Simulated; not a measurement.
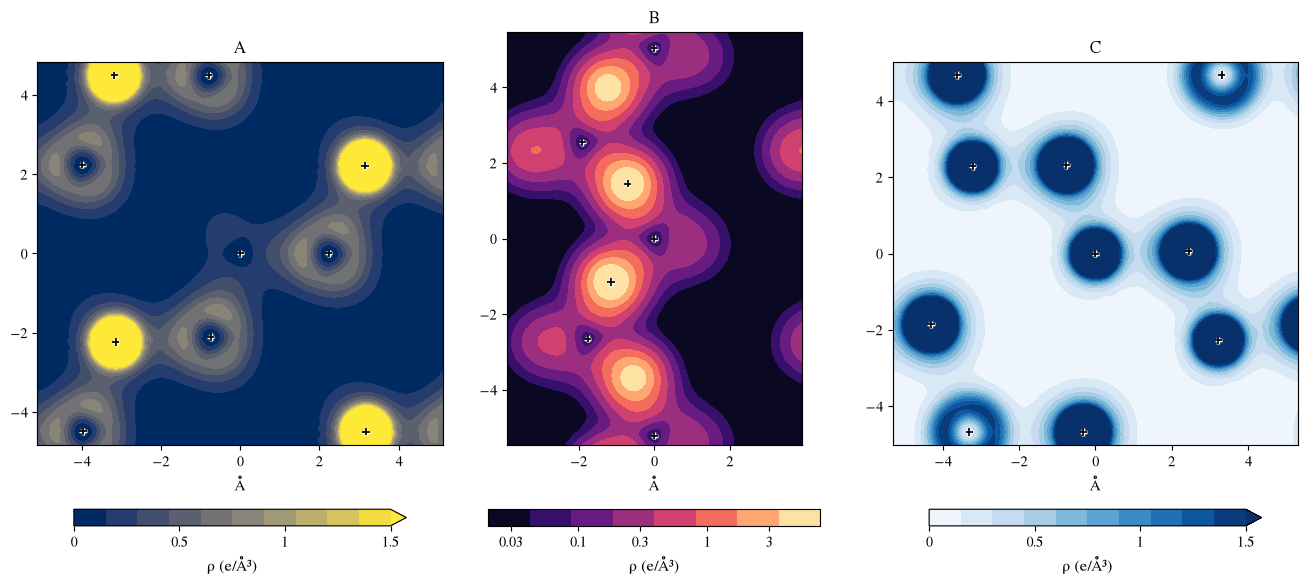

The valence electron density of 3 systems, each on a plane through atoms (crosses mark nuclei in the plane).

These are results of DFT PBE, scalar-relativistic, plane waves, PAW, not measurements.

System 1: BaZn15Se16 (cell with a defect), the (100) plane of the calculation cell. 

```
Ba Zn Se
1.0
     5.73176   -5.73176    5.73176
    -5.73176    5.73176    5.73176
    -5.73176   -5.73176   -5.73176
Ba Zn Se
1 15 16
Direct
  0.25000 0.75000 0.00000
  0.50702 0.75000 0.74395
  0.75000 0.75000 0.50000
  0.99395 0.00702 0.00000
  0.25000 0.00702 0.74395
  0.99395 0.75000 0.25702
  0.75000 0.25000 0.00000
  0.50605 0.00605 0.51308
  0.76308 0.00605 0.25605
  0.99298 0.23692 0.74298
  0.50702 0.49395 0.00000
  0.25000 0.25000 0.50000
  0.73692 0.49298 0.74298
  0.50605 0.26308 0.25605
  0.99298 0.49298 0.48692
  0.25000 0.49395 0.25702
  0.25000 0.05163 0.00000
  0.50201 0.00201 0.75791
  0.74410 0.99209 0.49410
  0.99799 0.25590 0.00000
  0.25000 0.25590 0.74799
  0.00791 0.00201 0.25201
  0.75590 0.49799 0.00000
  0.49209 0.24410 0.49410
  0.74410 0.24410 0.24209
  0.94837 0.44837 0.69837
  0.55163 0.75000 0.00000
  0.25000 0.49799 0.50590
  0.75590 0.75000 0.74799
  0.50201 0.50791 0.25201
  0.99799 0.75000 0.50590
  0.25000 0.75000 0.30163
```

System 2: BeGa15P16 (cell with a defect), the (101̄) plane of the calculation cell. Spin-polarised.

System 3: Si7O16 (cell charge −1, with a compensating background) (cell with a defect), the (101̄) plane of the calculation cell. Spin-polarised.

**Match each panel to its system.**

Panel A is system 2, BeGa15P16: the plane holds Be, Ga and P. Be–P (2.24 Å): the density is about 0.52 e/Å³ at the midpoint. Panel B is system 3, Si7O16: the plane holds Si and O. Si–O (1.62 Å): the density is about 1.2 e/Å³ at the midpoint. Panel C is system 1, BaZn15Se16: the plane holds Ba, Zn and Se. Zn–Se (2.43 Å): ρ at the midpoint is about 0.47 e/Å³, with its minimum of 0.42 e/Å³ about 1.1 Å from Zn.

Time and hardware: 3 timed runs behind this (PBE relaxation; inputs of 23 to 32 atoms) took 82 s to 1.9 min of wall time each, on 8 threads of Arm Neoverse N1 or Arm Neoverse V1. Launch command: `dft run input.yaml --threads 8 --pin off --max-ram 16384MiB --backend cpu --events-out ev --progress --plain --runs-dir out`. The hosts were shared, and the program was a development build.
